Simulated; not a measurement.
System: Ti$_{2}$O.

Input

```
crystal:
  lattice:
    - [2.9575078972, 0.11297774, 0.0021845275]
    - [-1.3809123558, 2.5006073789, 0.0077721134]
    - [0.003494512, 0.0163736918, 4.6729221723]
  atoms:
    - { symbol: Ti, position: [0.6661175366, 0.3253042024, 0.2623373552] }
    - { symbol: Ti, position: [0.3434317662, 0.6751397685, 0.7381769732] }
    - { symbol: O, position: [-0.0095493028, -0.0004439709, -0.0005143284] }
basis:
  ecutwfc: 420
kpoints:
  mp_grid: { grid: [12, 12, 8] }
hamiltonian:
  xc: pbesol
scf:
  occupations: { method: gaussian, width: 0.15 }
output:
  forces: true
  stress: true
  eigenvalues: true
  write_density: true
  write_potential: true
  elf: true
  volumetric_format: npy
relax:
  adjacent_minimum: "off"
  f_tol: 0.01
  max_steps: 80
```

Launched as:

```sh
dft run input.yaml --threads 2 --pin off --max-ram 5120MiB --backend cpu --events-out ev --progress --plain --runs-dir out
```

Below, planes, directions and counts refer to the conventional cell (a = 2.86 Å, b = 2.96 Å, c = 4.67 Å, α = 90.09°, β = 90.31°, γ = 116.72°).

The fields are those of the run's last geometry, not of the input's.

Space group P-1; changed on purpose from its base cell (all atoms moved at random, sigma 0.05 A a component, cell strained at random, sigma 0.03; relaxed back); computed pressure about 3 GPa in this cell; computed without spin polarisation.

Level of theory: DFT PBEsol, scalar-relativistic, plane waves, PAW.

### Predict the valence pseudo-density and electron localisation function between the atoms.

Ti–O (2.05 Å): ρ is about 0.54 e/Å³ halfway; the ELF peaks at about 0.80 in the valence shell of O, 0.6 Å from its nucleus, and is about 0.15 at the midpoint (no shared electron pair shows on this line).
Ti–Ti (2.78 Å): the density is about 0.24 e/Å³ at the midpoint; the ELF is about 0.25 at the midpoint (no shared electron pair shows on this line).
The ELF has a maximum of about 0.85 in the space between the atoms, 1.8 Å from four Ti atoms, on no atom or two-centre bond.

### Does the calculation make it a metal, or give it a gap?

It has no gap at the Fermi level in this calculation; for some compounds with open d or f shells that is a failure of the functional, or of the magnetic order tried, and not a property.

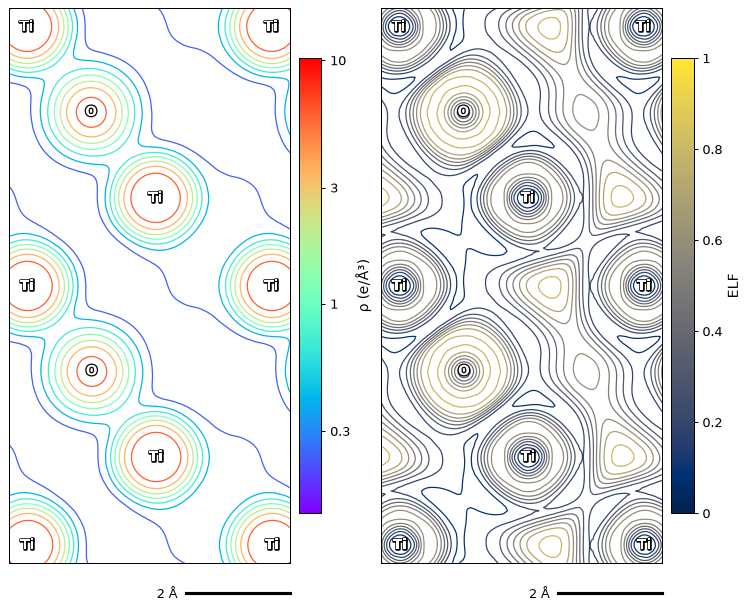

Computed valence pseudo-density and electron localisation function on the (110) plane of the conventional cell, in this order. 

The PBEsol relaxation behind this (3 atoms in its input) took 34 s (wall time) on 2 threads of AMD EPYC 9R45 (Zen 5), with a peak memory of 0.78 GiB. The host was shared, and the program was a development build.
